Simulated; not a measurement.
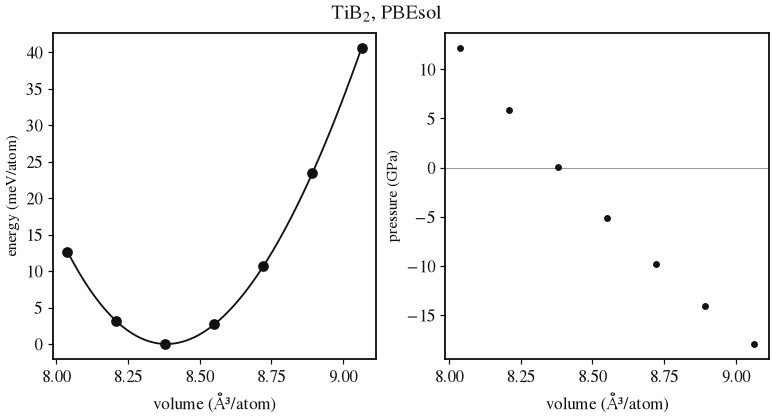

The figure shows the energy and pressure against volume for TiB₂, space group P6/mmm (No. 191).

Cell as given: a = 3.029 Å, b = 3.029 Å, c = 3.228 Å, α = 90.00°, β = 90.00°, γ = 120.00°; 3 atoms.

Computed with an electronic-structure code: all-electron LAPW DFT, no spin polarisation; energies at scaled volumes of the given cell, shape and fractions fixed, counted from the fit's minimum, third-order Birch-Murnaghan fit. Level: PBEsol.

- k mesh: 10×10×8
- occupations: Fermi–Dirac
- smearing width: 0.05 eV
- potentials: all electron LAPW, scalar relativistic
- program settings: basis error eV/atom 0.001

Tabulate the plotted points.

```json
{"volume (Å³/atom)": "8.0386", "energy (meV/atom)": "12.68", "pressure (GPa)": "12.17"}
{"volume (Å³/atom)": "8.2096", "energy (meV/atom)": "3.12", "pressure (GPa)": "5.84"}
{"volume (Å³/atom)": "8.3807", "energy (meV/atom)": "0.00", "pressure (GPa)": "0.11"}
{"volume (Å³/atom)": "8.5517", "energy (meV/atom)": "2.71", "pressure (GPa)": "-5.09"}
{"volume (Å³/atom)": "8.7227", "energy (meV/atom)": "10.70", "pressure (GPa)": "-9.80"}
{"volume (Å³/atom)": "8.8938", "energy (meV/atom)": "23.48", "pressure (GPa)": "-14.06"}
{"volume (Å³/atom)": "9.0648", "energy (meV/atom)": "40.60", "pressure (GPa)": "-17.93"}
```

Limits of the calculation: the atomic fractions, and in a volume scan the shape, are frozen while scaling, which makes layered, chain and framework solids too stiff.

Timing: a run of the PBEsol equation of state behind this (3 atoms in its input) took 45 s of wall time on 2 threads of Arm Neoverse V1. The host was shared, and the program was a development build.
